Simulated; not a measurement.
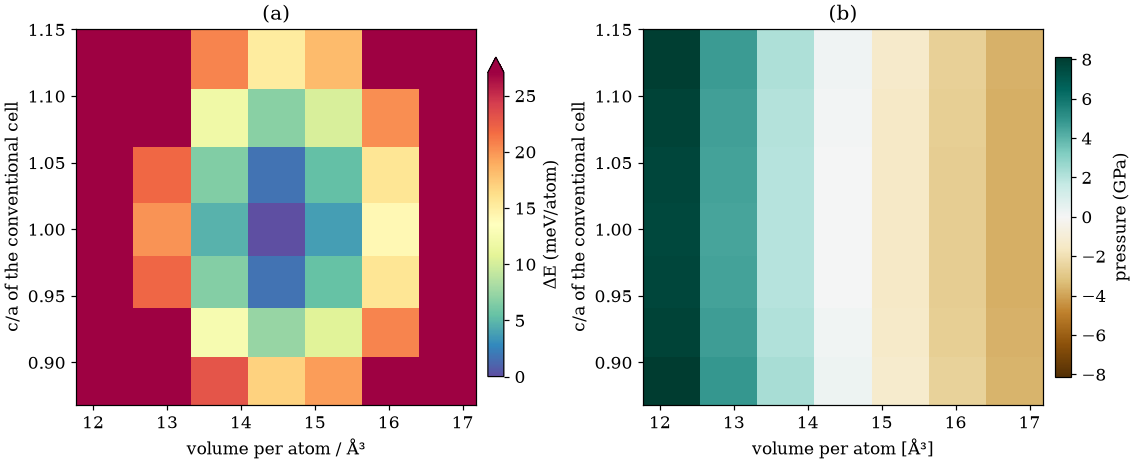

RbBH₄ (F-43m, No. 216; 6 atoms in the cell). The energy is mapped over volume and the cell's shape. First axis: volume per atom. Second axis: c/a of the conventional cell. Nothing is relaxed (fractional coordinates fixed). The grid has 7 × 7 points. Points are written as (first, second). Energies: meV/atom, counted from the lowest grid point. Computed with DFT PBE, scalar-relativistic, plane waves, PAW. Settings: cutoff 520 eV, k-mesh 6×6×6, gaussian smearing 0.05 eV, no spin polarisation.

Panel (a) is the energy; panel (b) is the computed pressure, in GPa.

Drawn: one coloured cell a grid point, one colour for all values above the top of the scale.

How does the pressure vary over the map, and what is it at the lowest grid point?

It runs from −3.7 GPa at (16.79 Å³, 1.000) to 8.1 GPa at (12.16 Å³, 0.886). At the lowest grid point, (14.48 Å³, 1.000), it is 0.0 GPa. The pressure is minus the slope of the energy with volume, so it vanishes at the true minimum, which need not be a grid point.

Time and hardware: the run behind this (6 atoms in its input) took 4.3 min of wall time on one thread of Arm Neoverse V1. Launch command: `dft run input.yaml --threads 1 --pin off --max-ram 2048MiB --backend cpu --events-out ev --progress --plain --runs-dir out`. The host was shared, and the program was a development build.
